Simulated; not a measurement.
**SiO2: density, localisation and related maps**

Input file:

```
crystal:
  lattice:
    - [3.9755720963, 2.29529762, 2.6165425814]
    - [-3.9755720963, 2.29529762, 2.6165425814]
    - [0.0, -4.59059524, 2.6165425814]
  atoms:
    - { symbol: Si, position: [0.28432908, 0.5, 0.71567092] }
    - { symbol: Si, position: [0.5, 0.71567092, 0.28432908] }
    - { symbol: Si, position: [0.71567092, 0.28432908, 0.5] }
    - { symbol: O, position: [0.333518335, 0.666481665, 0.0] }
    - { symbol: O, position: [0.666481665, 0.0, 0.333518335] }
    - { symbol: O, position: [0.0, 0.333518335, 0.666481665] }
    - { symbol: O, position: [0.69051177, 0.5, 0.30948823] }
    - { symbol: O, position: [0.5, 0.30948823, 0.69051177] }
    - { symbol: O, position: [0.30948823, 0.69051177, 0.5] }
hamiltonian:
  xc: r2scan
  pseudopotentials: { kind: paw }
kpoints:
  mp_grid: { grid: [5, 5, 5] }
  band_path:
    path:
      - [0.0, 0.0, 0.0]
      - [0.4416253284, -0.5583746716, 0.4416253284]
      - [0.5, -0.5, 0.5]
      - [0.3832506568, 0.3832506568, 0.3832506568]
      - [0.0, 0.0, 0.0]
      - [0.5, -0.5, 0.0]
      - [0.5583746716, -0.4416253284, -0.4416253284]
      - [0.6167493432, -0.3832506568, -0.3832506568]
      - [0.5, 0.0, 0.0]
      - [0.5, -0.5, 0.5]
    npoints: 10
scf:
  occupations: { method: fermi_dirac, width: 0.05 }
  n_extra_bands: 22
output:
  forces: true
  stress: true
  eigenvalues: true
  fatbands: false
  write_density: true
  write_potential: true
  elf: true
  volumetric_format: npy
```

Run with:

```sh
dft run input.yaml --threads 4 --pin off --max-ram 11264MiB --backend cpu --events-out ev --progress --plain --runs-dir out
```

Below, planes, directions and counts refer to the conventional cell (a = 7.95 Å, b = 7.95 Å, c = 7.85 Å, α = 90.00°, β = 90.00°, γ = 120.00°).

Space group R32; a structure from a database of computed crystals, not necessarily the ambient phase.

The calculation used Kohn-Sham DFT of a periodic cell, r2SCAN, built-in PAW.

In a PAW calculation such maps are meaningful between the atoms, not at the nuclei.

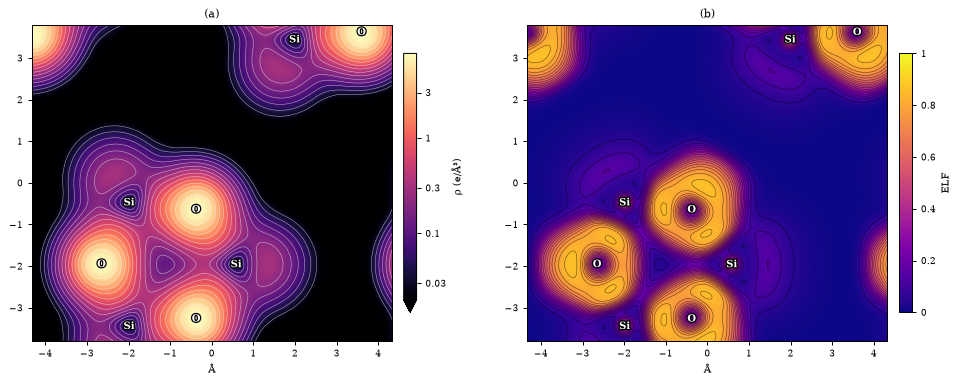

Figure 1. (a) valence electron density; (b) ELF on the (001) plane of the conventional cell.

Interpret the plot.

The plane passes through Si and O nuclei. Si–O (1.62 Å): the density is about 1.2 e/Å³ at the midpoint; the ELF peaks at about 0.85 between the atoms (a short, strongly polar bond). The density dies away to nearly zero in the voids. The ELF also peaks beside O, away from the bonds: lone-pair regions.

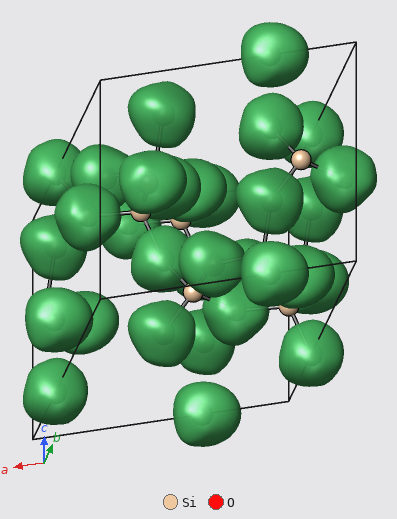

Figure 2. Isosurface of the ELF at 0.65 (green), seen at an oblique angle. Core shells and regions of very low density are left out. Sticks mark near contacts.

Where are the electrons localised?

The ELF exceeds this value in 18 regions on O in which the atom's valence shell and bonds are merged, counted in one cell of 27 atoms. Regions shared between cells count once.


Si–O (1.61 Å): the ELF peaks at about 0.85 between the atoms (a polar covalent bond).

Does the calculation give a band gap?

It is gapped, with a Kohn–Sham gap of 6.4 eV on the k-point mesh, an upper bound to the gap of this method.

The r2SCAN band structure behind this (9 atoms in its input) took 27 s of wall time on 4 threads of Arm Neoverse V1, with a peak memory of 0.9 GiB. The host was shared with other jobs. The program was a development build.
